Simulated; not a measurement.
Consider CuO.

```
Cu O
1.0
     4.68930    0.00000    0.00000
     0.00000    3.42680    0.00000
    -0.86055    0.00000    5.05944
Cu O
4 4
Cartesian
  0.7421 0.8567 2.5297
  3.0867 2.5701 2.5297
  1.1724 2.5702 0.0000
  3.5170 0.8568 0.0000
  -0.6454 0.2281 3.7946
  1.6993 1.9415 3.7946
  -0.2151 3.1989 1.2649
  2.1296 1.4855 1.2649
```

Space group C2/c (the run itself found Cc); computed pressure about 7 GPa in this cell.

Theory: Kohn-Sham DFT of a periodic cell, PBE, built-in PAW.

### What will maps of the valence pseudo-density and electron localisation function show?

Cu–O (1.92 Å): ρ at the midpoint is about 0.69 e/Å³; the ELF peaks at about 0.85 in the valence shell of O, 0.6 Å from its nucleus, and is about 0.20 at the midpoint: no localised pair shows between them.

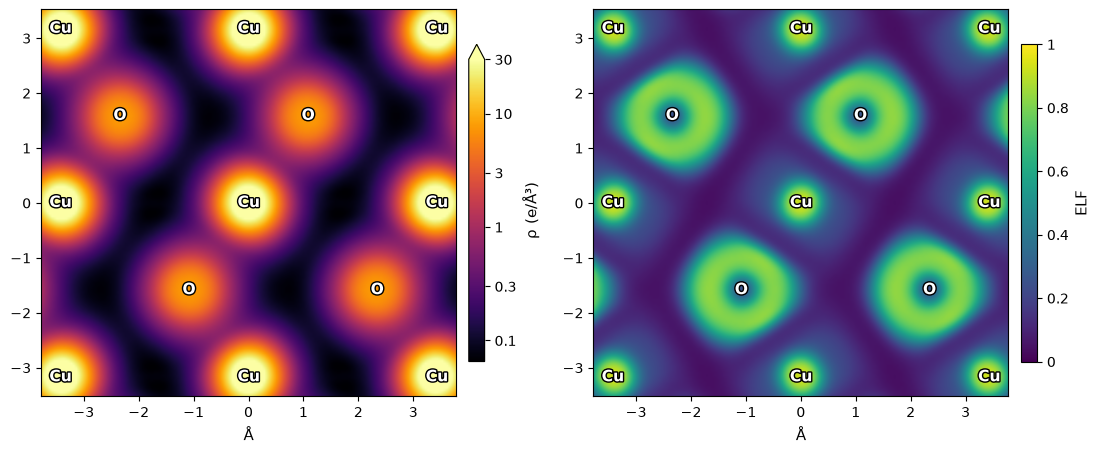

Computed valence pseudo-density and electron localisation function on the (101̄) plane of the conventional cell, in this order. 

The PBE relaxation behind this (4 atoms in its input) took 12 s on 2 threads of Intel Xeon 6975P-C (Granite Rapids), with a peak memory of 0.45 GiB. The host was shared, and the program was a development build.
